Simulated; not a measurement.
# Energy of CSO along an even scaling of the cell

System: CSO (R3m, 3 atoms in the cell).
Method: Kohn-Sham DFT of a periodic cell, PBEsol, built-in PAW, no spin polarisation.

The 6 runs differ only in the geometry, by an even scaling of the cell at fixed fractional positions. The structure derives from a Materials Project entry.

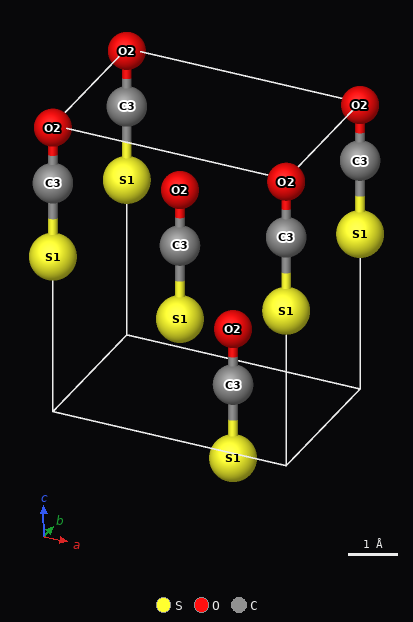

Figure 1. The structure of run 4 (ball-and-stick view of the cell 3 times as large as that of the calculation, set on its symmetry axes, seen slightly off an axis; atoms are numbered from 1 in the order of the input).

**Input of run 4**
```yaml
crystal:
  lattice:
    - [3.2939890256, 1.9017854506, 2.0235195782]
    - [-3.2939890256, 1.9017854506, 2.0235195782]
    - [0.0, -3.8035709013, 2.0235195782]
  atoms:
    - { symbol: S, position: [0.541004, 0.541004, 0.541004] }
    - { symbol: O, position: [0.991493, 0.991493, 0.991493] }
    - { symbol: C, position: [0.797703, 0.797703, 0.797703] }
hamiltonian:
  xc: pbesol
  pseudopotentials: { kind: paw }
kpoints:
  mp_grid: { grid: [7, 7, 7] }
scf:
  occupations: { method: fermi_dirac, width: 0.05 }
output:
  forces: true
  stress: true
  eigenvalues: true
  write_density: true
  write_potential: true
  elf: true
  volumetric_format: npy
```

Command:
```bash
dft run input.yaml --threads 2 --pin off --max-ram 5632MiB --backend cpu --events-out ev --progress --plain --runs-dir out
```

Lattice vectors (Å) and fractional positions of run 4:
```
   3.293989    1.901785    2.023520
  -3.293989    1.901785    2.023520
   0.000000   -3.803571    2.023520
S   0.541004  0.541004  0.541004
O   0.991493  0.991493  0.991493
C   0.797703  0.797703  0.797703
```

Run 3 differs from it as follows:
```diff
-    - [3.2939890256, 1.9017854506, 2.0235195782]
-    - [-3.2939890256, 1.9017854506, 2.0235195782]
-    - [0.0, -3.8035709013, 2.0235195782]
+    - [3.2718810506, 1.8890214053, 2.0099385007]
+    - [-3.2718810506, 1.8890214053, 2.0099385007]
+    - [0.0, -3.7780428106, 2.0099385007]
```

**Results, with one run withheld**

```csv
run,volume per atom (Å³),"free energy per atom, from the lowest run given (meV)",pressure (GPa),gap on the mesh (eV)
1,23.831,13.41,3.68,5.05
2,24.338,4.34,2.10,5.00
3,24.845,?,?,?
4,25.353,0.00,−0.64,4.91
5,25.860,3.88,−1.82,4.86
6,26.874,22.08,−3.86,4.76
```

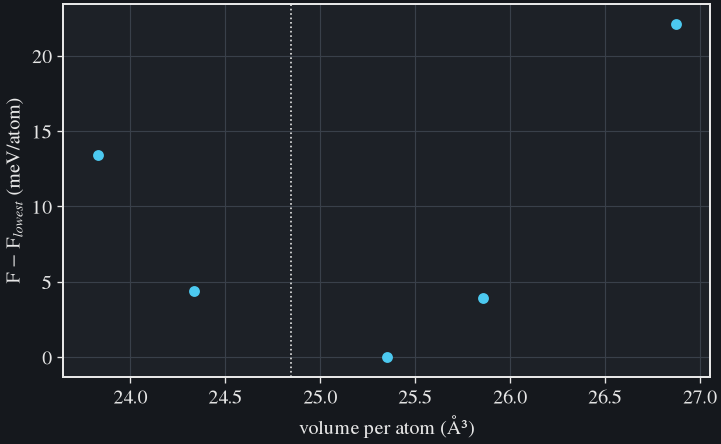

Figure 2. Free energy per atom of the runs given; the dotted line marks run 3.

Estimate the energy of run 3 from the others.

A cubic polynomial in V^(−2/3) (the Birch–Murnaghan form), fitted to the 5 runs given, misses them by at most 0.01 meV per atom. With x = V^(−2/3) − 0.11630 Å⁻², it reads F = −0.41194 − 582.39 x + 8.328e+05 x² − 1.2948e+06 x³ (meV per atom). At run 3 it gives 0.01 meV per atom, and the run itself gives −0.01. The slope of the fit gives a pressure −dF/dV of 0.67 GPa there, and the run prints 0.66 GPa. The fit has its minimum at 25.100 Å³ per atom, where V d²F/dV² gives 64.2 GPa. Cell shape and fractional positions are held, so this is the stiffness under even scaling; the relaxed bulk modulus wasn't computed and can be far lower in a crystal of layers, chains or molecules like this one. The gap on the mesh goes, without turning, from 5.05 eV in run 1 to 4.76 eV in run 6; run 3 has 4.95 eV. These are gaps of this functional on this mesh, which can miss the band edges; they aren't the measured gap.

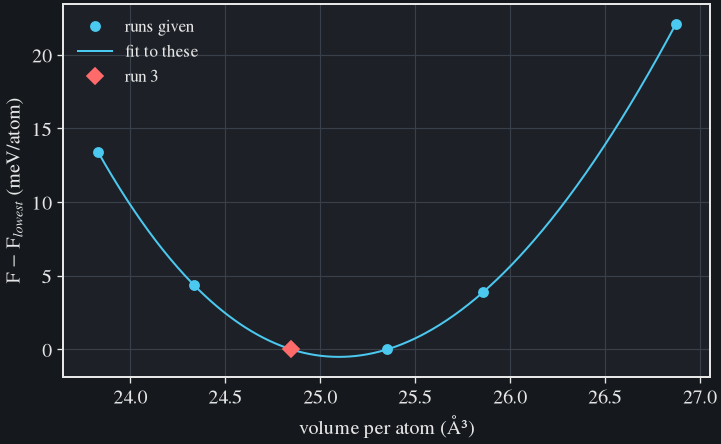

Figure 3. The fit and the withheld run.

**Output, shortened to warnings, some set-up lines, iterations and results (run 3)**
```
Basis set: ecut = 420 eV, 1441 PW (Γ), exchange–correlation on 60×60×60 points (8 copies of the dense FFT grid, shifted against one another)
Symmetry: 6 space group operations
k-points: 44 of 343 (time reversal used)
Initial density: superposition of atomic densities (neutral atoms: chi_scale 0, normalization atom), corrected by the library's trained network
[...]
SCF iter   1: F=—  HF=-1691.284504 eV  |F-HF|=—  |Δ(HF+E_count)|=         —  Δρ=6.39e-3  dr2=3.92e-2  ethr=1.77e-3  ⟨swp⟩=5.7  Hψ=3669  notcnv=0
SCF iter   2: F=—  HF=-1691.284209 eV  |F-HF|=—  |Δ(HF+E_count)|=   2.95e-4  Δρ=5.32e-3  dr2=3.60e-2  ethr=2.45e-4  ⟨swp⟩=3.0  Hψ=1379  notcnv=0
SCF iter   3: F=—  HF=-1691.276618 eV  |F-HF|=—  |Δ(HF+E_count)|=   7.59e-3  Δρ=1.20e-3  dr2=7.16e-4  ethr=2.25e-4  ⟨swp⟩=3.0  Hψ=968  notcnv=0
SCF iter   4: F=—  HF=-1691.277418 eV  |F-HF|=—  |Δ(HF+E_count)|=   8.01e-4  Δρ=5.55e-4  dr2=2.43e-4  ethr=4.48e-6  ⟨swp⟩=2.0  Hψ=999  notcnv=0
SCF iter   5: F=—  HF=-1691.277550 eV  |F-HF|=—  |Δ(HF+E_count)|=   1.32e-4  Δρ=1.76e-4  dr2=1.42e-5  ethr=1.52e-6  ⟨swp⟩=2.8  Hψ=893  notcnv=0
SCF iter   6: F=—  HF=-1691.277620 eV  |F-HF|=—  |Δ(HF+E_count)|=   7.00e-5  Δρ=4.35e-5  dr2=9.09e-7  ethr=8.85e-8  ⟨swp⟩=2.0  Hψ=781  notcnv=0
SCF iter   7: F=-1691.277625 eV  HF=-1691.277625 eV  |F-HF|=1.67e-7  |Δ(HF+E_count)|=   4.96e-6  Δρ=9.39e-6  dr2=3.63e-8  ethr=6.25e-10  ⟨swp⟩=8.0  Hψ=4129  notcnv=0
SCF 1 converged in 7 iterations: F = -1691.277625 eV  dr2 = 3.63e-8
SCF converged after 7 iterations
Free energy (F): -1691.277625 eV
Harris-Foulkes:  -1691.277625 eV  (|F-HF|=1.67e-7)
Internal energy: -1691.277625 eV  (E = F + TS)
E sigma→0 (E₀):  -1691.277625 eV
Fermi energy:    0.822719 eV
--- Per-component energies (eV) ---
  E_band       = -135.042263
  E_kinetic    = 365.053900
  E_local      = -1036.389503  (includes V_loc(G=0)·N_el)
  E_nonlocal   = 106.293432
  E_hartree    = 355.671353
  E_xc         = -212.000853
  E_vxc        = -233.636141  (∫ρ·V_xc dr)
  E_paw        = -832.080279  (= ΣΔE_a)
  E_vpaw       = -47.708883  (= ΣTr[D̂ρ^β])
  E_aug_tail   = 0.002447  (compensation charges beyond the density's cutoff)
  E_ewald      = -437.946461
  E_core_change = 0.118338  (= ΣΔE_core)
  E_smearing   = -0.000000  (= −TS)
  E_closure    = -0.000000  (closes the sum)
  Σ components = -1691.277625   (vs F -1691.277625, Δ=0.00e0)
--- Forces (eV/Å), atoms counted from 1 ---
  atom   1  S     -0.00000000     0.00000000    -0.72430404
  atom   2  O     -0.00000000     0.00000000    -0.11105571
  atom   3  C      0.00000000    -0.00000000     0.83546497
  max |Σ_I F_I| component: 1.05e-4 eV/Å
--- Stress (GPa, compression-positive) ---
       -0.022764      -0.000000       0.000000
       -0.000000      -0.022764       0.000000
        0.000000       0.000000       2.033003
  P = ⅓ Tr σ = 0.6625 GPa (6.625 kbar)
```
